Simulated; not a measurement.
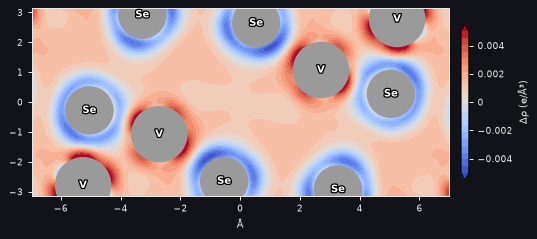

V₃Se₄: difference of two self-consistent densities at the same geometry, ρ(PBEsol) − ρ(PBE), on the (010) plane of the conventional cell. Grey discs cover the cores, where the PAW densities can't be compared. Cores are masked to 0.9 Å (V) and 0.8 Å (Se).

Space group C2/m; not relaxed (largest force 0.7 eV/Å); spin-polarised.

Both runs: unnamed code, scalar-relativistic, plane waves and PAW, same cutoff, k-points and PAW files (made with PBE).

**How does the change of level move the electrons?**

Against PBE, and outside the masked cores, the largest gain lies at the edge of the masked core of V, and the largest loss, 0.005 e/Å³, lies 1.0 Å from a selenium nucleus. Bader charges are V +1.17 and Se −0.88 e with PBE and V +1.14 and Se −0.86 e with PBEsol. At this volume the pressure is −1 GPa with PBE and −6 GPa with PBEsol. The integrated |spin density| goes from 2.9 to 2.9 μB in the cell of the calculation.

Timing: of two timed runs behind this (inputs of 7 atoms), the shorter took 6.5 min of wall time and the longer 6.8 min, on 2 threads of Arm Neoverse N1. The hosts were shared with other jobs. The program was a development build.
